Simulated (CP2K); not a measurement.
**A series of single points on Ba**

System: Ba (Fm-3m, 1 atom in the cell).
Method: Kohn-Sham DFT of a periodic cell, PBE, GTH-PBE with UZH-TZVP basis, no spin polarisation (CP2K 2026.2).

The 6 runs differ only in the geometry, by an even scaling of the cell at fixed fractional positions. The structure derives from a Materials Project entry.

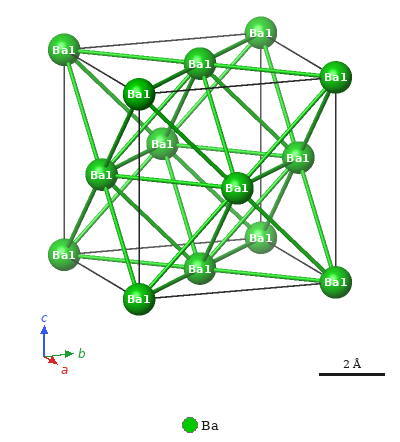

Figure 1. The structure of run 4 (ball-and-stick view of the cell 4 times as large as that of the calculation, set on its symmetry axes, seen slightly off an axis; atoms are numbered from 1 in the order of the input).

### Input of run 4
```
&GLOBAL
  PROJECT ba_eos
  RUN_TYPE ENERGY_FORCE
  PRINT_LEVEL LOW
&END GLOBAL
&FORCE_EVAL
  METHOD QS
  STRESS_TENSOR ANALYTICAL
  &DFT
    BASIS_SET_FILE_NAME BASIS_MOLOPT_UZH
    POTENTIAL_FILE_NAME POTENTIAL_UZH
    WFN_RESTART_FILE_NAME previous-RESTART.kp
    &MGRID
      CUTOFF 450
      REL_CUTOFF 60
      NGRIDS 4
    &END MGRID
    &QS
      METHOD GPW
      EPS_DEFAULT 1.0E-10
    &END QS
    &KPOINTS
      SCHEME MONKHORST-PACK 7 7 7
      GAMMA_CENTERED T
      SYMMETRY T
      SYMMETRY_BACKEND SPGLIB
    &END KPOINTS
    &SCF
      SCF_GUESS RESTART
      EPS_SCF 1.0E-6
      MAX_SCF 100
      ADDED_MOS 8
      CHOLESKY OFF
      EPS_EIGVAL 1.0E-7
      &DIAGONALIZATION ON
        ALGORITHM STANDARD
      &END DIAGONALIZATION
      &MIXING ON
        METHOD BROYDEN_MIXING
        ALPHA 0.4
        BETA 1.5
        NBUFFER 8
      &END MIXING
      &SMEAR ON
        METHOD FERMI_DIRAC
        ELECTRONIC_TEMPERATURE [K] 580.226
      &END SMEAR
    &END SCF
    &XC
      &XC_FUNCTIONAL PBE
      &END XC_FUNCTIONAL
    &END XC
    &PRINT
      &KPOINTS ON
      &END KPOINTS
      &MULLIKEN ON
      &END MULLIKEN
      &MO ON
        ENERGIES T
        OCCUPATION_NUMBERS T
        &EACH
          QS_SCF 0
        &END EACH
        ADD_LAST NUMERIC
      &END MO
    &END PRINT
  &END DFT
  &SUBSYS
    &CELL
      A 4.6019555898 0.0000000000 0.0000000000
      B 2.3009777949 3.9854104478 0.0000000000
      C 2.3009777949 1.3284701492 3.7574810046
      PERIODIC XYZ
    &END CELL
    &COORD
      SCALED
      Ba  0.0000000000 0.0000000000 0.0000000000
    &END COORD
    &KIND Ba
      BASIS_SET TZVP-MOLOPT-PBE-GTH-q10
      POTENTIAL GTH-PBE-q10
    &END KIND
    &PRINT
      &ATOMIC_COORDINATES ON
      &END ATOMIC_COORDINATES
      &CELL ON
      &END CELL
      &SYMMETRY ON
      &END SYMMETRY
    &END PRINT
  &END SUBSYS
  &PRINT
    &FORCES ON
    &END FORCES
    &STRESS_TENSOR ON
    &END STRESS_TENSOR
  &END PRINT
&END FORCE_EVAL
```

Command:
```bash
OMP_NUM_THREADS=1 cp2k.psmp -i ba_eos.inp -o ba_eos.out
```

Lattice vectors (Å) and fractional positions of run 4:
```
   4.601956    0.000000    0.000000
   2.300978    3.985410    0.000000
   2.300978    1.328470    3.757481
Ba  0.000000  0.000000  0.000000
```

Run 2 differs from it as follows:
```diff
-      A 4.6019555898 0.0000000000 0.0000000000
-      B 2.3009777949 3.9854104478 0.0000000000
-      C 2.3009777949 1.3284701492 3.7574810046
+      A 4.5098916737 0.0000000000 0.0000000000
+      B 2.2549458369 3.9056807577 0.0000000000
+      C 2.2549458369 1.3018935859 3.6823111319
```

### Results, with one run withheld

```csv
run,volume per atom (Å³),"free energy per atom, from the lowest run given (meV)",pressure (GPa)
1,63.510,0.94,0.25
2,64.861,?,?
3,66.212,0.00,−0.12
4,68.915,4.87,−0.44
5,70.266,9.22,−0.59
6,71.617,14.71,−0.71
```

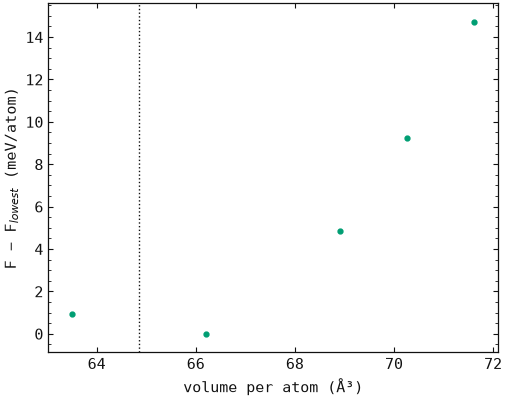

Figure 2. Free energy per atom of the runs given; the dotted line marks run 2.

What should run 2 give?

A cubic polynomial in V^(−2/3) (the Birch–Murnaghan form), fitted to the 5 runs given, misses them by under 0.01 meV per atom. With x = V^(−2/3) − 0.06003 Å⁻², it reads F = 2.6059 − 3610.5 x + 1.1092e+06 x² − 1.0551e+07 x³ (meV per atom). At run 2 it gives −0.31 meV per atom, and the run itself gives −0.31. The slope of the fit gives a pressure −dF/dV of 0.05 GPa there, and the run prints 0.05 GPa. The fit has its minimum at 65.253 Å³ per atom, where V d²F/dV² gives 8.78 GPa: the bulk modulus at this level, since symmetry fixes the shape and the positions.

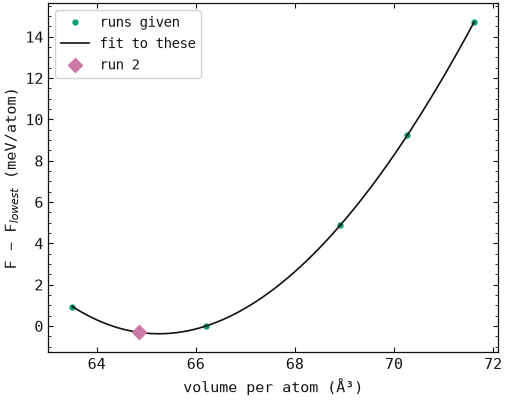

Figure 3. The fit and the withheld run.

### Some lines of the output (run 2)
```
[...]
 CELL| Volume [angstrom^3]:                                            64.860954
 CELL_REF| Volume [angstrom^3]:                                        64.860954
                        Smear method:                                FERMI_DIRAC
  Step     Update method      Time    Convergence         Total energy    Change
  Fermi energy:                                                 0.16879950934302
  Total energy:                                               -25.43677937549272
  Total energy (extrapolated to T->0):                        -25.43656145912793
 MO| E(Fermi):            0.168800 a.u.          4.593268 eV
```

Timing: 6 timed runs behind this (PBE single point) took 36 to 43 s of wall time each (median 38 s), on one thread of Arm Neoverse V1. The hosts were shared with other jobs, which can slow a run.
